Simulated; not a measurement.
Read the following structure.

```xyz
2
Lattice="4.0246 0.0000 0.0000 0.0000 4.0246 0.0000 0.0000 0.0000 4.0246" Properties=species:S:1:pos:R:3 pbc="T T T"
Rb    2.0123    2.0123    2.0123
Au    0.0000    0.0000    0.0000
```

> Before looking at a picture, describe the arrangement of atoms.

The formula is RbAu. Its lattice is primitive cubic, its space group Pm-3m (No. 221). In terms of structure types, this is caesium chloride (CsCl, B2) type. Cell content: 1 Rb, 1 Au, that is 1 formula unit. Each Rb atom is coordinated by eight Au in a cubic arrangement at 3.49 Å. Au is linked to eight Rb in a cubic arrangement at 3.49 Å. The bonds build a three-dimensional framework.

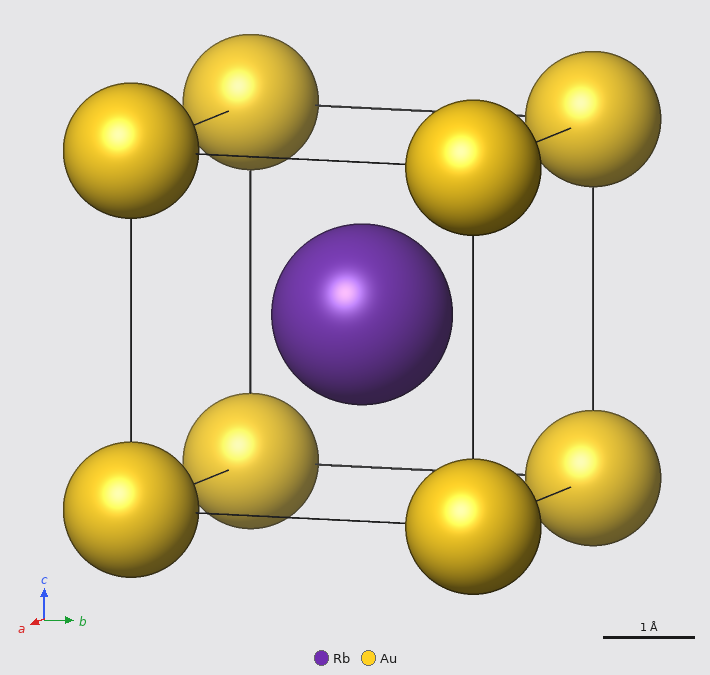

The figure gives a spheres-only picture of the atoms, viewed slightly off an axis. The edges of the conventional unit cell are marked.

Origin of the cell: a structure listed in the Materials Project. Earlier steps of the study may have refined or changed the cell and positions. It was run through an electronic-structure code as a DFT input.

The PBEsol phonon run behind this took 18 s of wall time on 2 threads of Intel Xeon Platinum 8488C (Sapphire Rapids), with a peak memory of 0.61 GiB. Command: `dft run input.yaml --threads 2 --pin off --max-ram 2211MiB --backend cpu --events-out ev --progress --plain --runs-dir out`. The host was shared with other jobs. The program was a development build.
